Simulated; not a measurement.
Start from this file.

```xyz
37
Lattice="6.3931 0.0000 0.0000 0.0000 5.2086 0.0000 0.0000 0.0000 28.1262" Properties=species:S:1:pos:R:3 pbc="T T T"
Ga    3.1966    0.0042    9.5469
Ga    0.0000    0.0042    9.5469
N     3.1966    3.2511    9.5469
N     0.0000    3.2511    9.5469
Ga    4.7948    2.6085   10.4696
Ga    1.5983    2.6085   10.4696
N     4.7948    0.6468   10.4696
N     1.5983    0.6468   10.4696
Ga    4.7948    0.0042   12.3152
Ga    1.5983    0.0042   12.3152
N     4.7948    3.2511   12.3152
N     1.5983    3.2511   12.3152
Ga    0.0009    2.6024   13.2430
Ga    3.1960    2.6045   13.2565
N     6.3930    0.6441   13.2494
N     3.1970    0.6425   13.2579
Ga    6.3928    5.1977   15.0823
Ga    3.1979    5.2005   15.0952
N     0.0020    3.2505   15.0728
N     3.1965    3.2496   15.1072
Ga    1.5912    2.6464   16.0557
Ga    4.8100    2.6381   16.0369
N     1.5945    0.6791   15.9764
N     4.7984    0.6793   15.9809
H     3.1965    0.5046    8.0485
H     0.0001    0.5044    8.0485
H     3.1966    2.9029    8.5838
H     0.0000    2.9015    8.5843
O     1.5846    3.3690   17.7519
O     5.0579    3.3985   17.7038
H     0.6518    3.3634   18.0600
H     4.3364    3.1938   18.3209
H     1.5932    0.2430   16.9114
H     4.8121    0.2741   16.9300
N     3.3413    0.8974   19.1018
N     2.3113    0.9478   19.5809
O     1.2365    0.9990   20.0776
```

### What would you see if this were drawn?

It has the composition Ga₁₂H₈N₁₄O₃. Counting shared atoms by their share gives 12 Ga, 8 H, 14 N, 3 O, or 37 atoms.

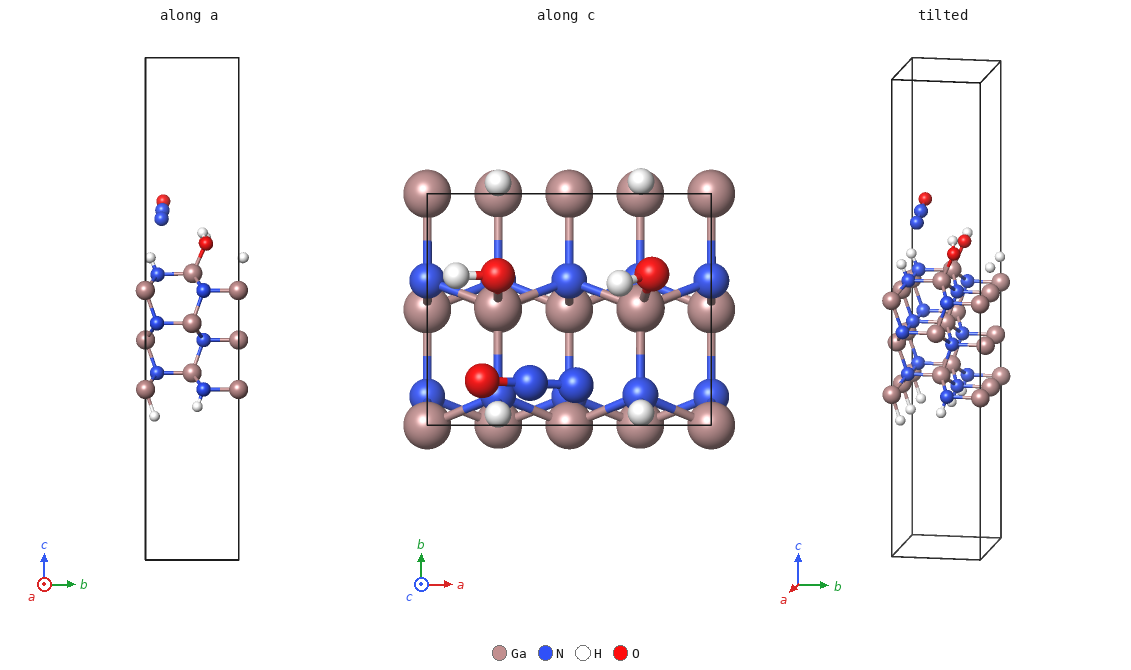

The crystal in a ball-and-stick representation, seen along the a axis, along the c axis and slightly off an axis. The edges of the simulation cell are marked. Colours: gallium pink, hydrogen white, nitrogen blue, oxygen red.

The cell started as a structure as deposited in the Crystallography Open Database, from which, or from its relaxed cell, a slab was cut and an adsorbate added. The atoms were relaxed in a fixed cell with DFT PBE+D3(BJ), scalar-relativistic, plane waves, PAW, but for twelve held in place.

Some atoms were held in place while the others relaxed, and force components of up to 0.9 eV/Å remain on the held ones.

The PBE+D3(BJ) relaxation behind this (37 atoms in its input) took 25 min of wall time on 4 threads of Arm Neoverse V2, with a peak memory of 3.1 GiB. The command was `dft run input.yaml --threads 4 --pin off --max-ram 10240MiB --backend cpu --events-out ev --progress --plain --runs-dir out`. The host was shared, and the program was a development build.
